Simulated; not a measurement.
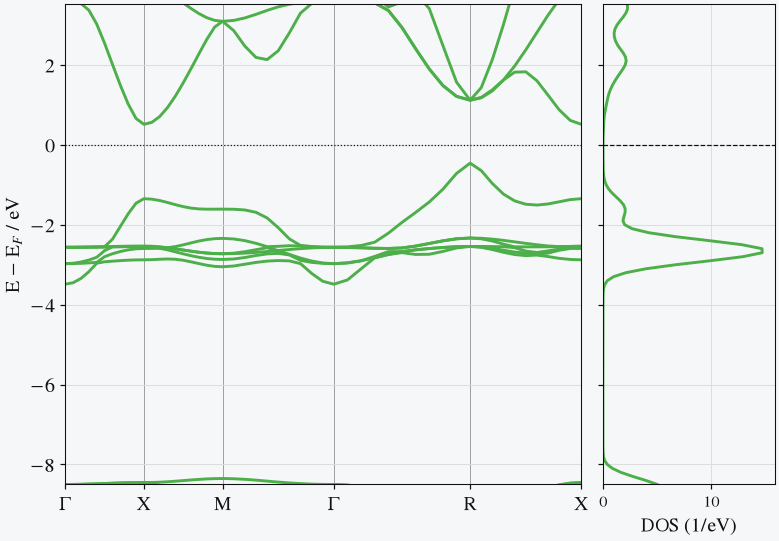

Band structure and density of states. Energies are counted from the Fermi level. The DOS curve is built from the levels of the k mesh with Gaussians 0.55 eV wide, which also blur the band edges; ripples of that width can come from the mesh.

Q: Which Bravais lattice do the labels of the path belong to?

A: A simple cubic lattice: the path Γ–X–M–Γ–R–X runs through the special points of its Brillouin zone.

This input was run:

```yaml
crystal:
  lattice:
    - [4.258, 0.0, 0.0]
    - [0.0, 4.258, 0.0]
    - [0.0, 0.0, 4.258]
  atoms:
    - { symbol: Au, position: [0.0, 0.0, 0.0] }
    - { symbol: Cs, position: [0.5, 0.5, 0.5] }
kpoints:
  mp_grid: { grid: [6, 6, 6] }
  band_path:
    path:
      - [0.0, 0.0, 0.0]
      - [0.0, 0.5, 0.0]
      - [0.5, 0.5, 0.0]
      - [0.0, 0.0, 0.0]
      - [0.5, 0.5, 0.5]
      - [0.0, 0.5, 0.0]
    npoints: 10
scf:
  occupations: { method: fermi_dirac, width: 0.05 }
hamiltonian:
  xc: pbe
  pseudopotentials: { kind: all_electron, lapw: { basis_error: 0.001 } }
output:
  forces: true
  stress: true
  eigenvalues: true
```

System: CsCl-type CsAu, space group Pm-3m (No. 221), 2 atoms in the cell.

Method: PBE, all-electron LAPW, no spin polarisation, no spin-orbit coupling, 6×6×6 k mesh, Fermi-Dirac smearing of 0.05 eV.

Q: Is there a gap? Give its size, its kind and where the band edges lie.

A: A semiconductor. The gap along this path is 0.97 eV and indirect, from the valence-band top at R to the conduction-band bottom at X; the smallest direct gap is 1.57 eV, at R.

Q: What are the direct gaps at M, R and X?

A: The direct gaps are 4.70 eV at M, 1.57 eV at R and 1.86 eV at X.

Q: How many bands meet at the valence-band top?

A: The top valence level at R is a single band, not degenerate (spin aside).

Q: Where is the tallest peak of the filled states in the window?

A: Within the window shown, the tallest peak of the filled states lies 2.2 eV under the valence-band top, at about 15 states per eV and cell.

Spin-orbit coupling is left out, which matters for Au and Cs. LDA, GGA and most meta-GGA functionals understate gaps.

Timing: the PBE band structure behind this (2 atoms in its input) took 10 s of wall time on one thread of Intel Xeon at 2.7 GHz. Launch command: `dft run input.yaml --threads 1 --pin off --max-ram 3072MiB --backend cpu --events-out ev --progress --plain --runs-dir out`. The host was shared, and the program was a development build.
